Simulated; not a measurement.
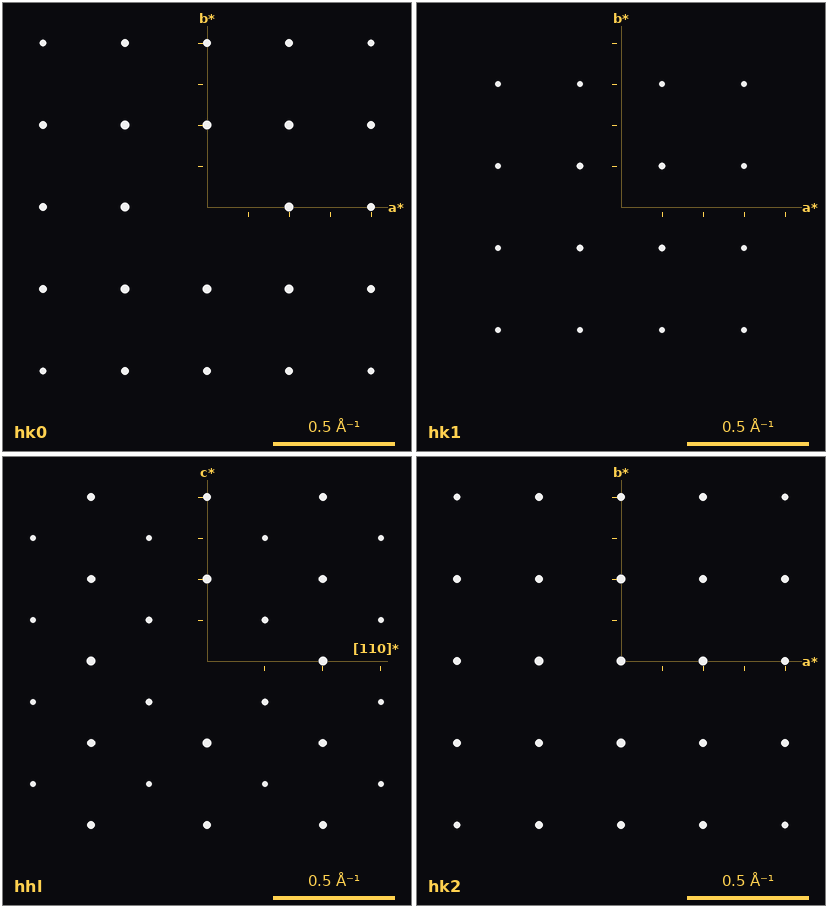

Simulated precession-type sections (X-rays; kinematic intensities, B = 0.5 Å²). The ticks mark integer indices of the conventional cell.

Question: What cell do the layers give?

Answer: a* = 0.169, b* = 0.169, c* = 0.169 Å⁻¹; the cell is cubic with a = 5.90 Å.

Question: List the systematic absences.

Answer: Reflections are present only under these conditions. hkl: h + k = 2n, h + l = 2n; hk0: h = 2n, k = 2n; hhl: h + l = 2n; h00: h = 2n. The lattice is face-centred (F).

Question: Which space groups fit?

Answer: The intensities have Laue symmetry m-3m (the hk0 layer shows 4mm, hk1 shows 4mm). With these conditions the candidates are F432 (No. 209), F-43m (No. 216), Fm-3m (No. 225). Diffraction geometry alone does not choose among them; the structure has Fm-3m. The compound is CmAs. Structure: the input geometry of an electronic-structure calculation (not necessarily at equilibrium).

Timing: the calculation behind this (4 atoms in its input) took 8.1 s of wall time on 2 threads of Arm Neoverse V2, with a peak memory of 0.59 GiB. The host was shared with other jobs. The program was a development build.
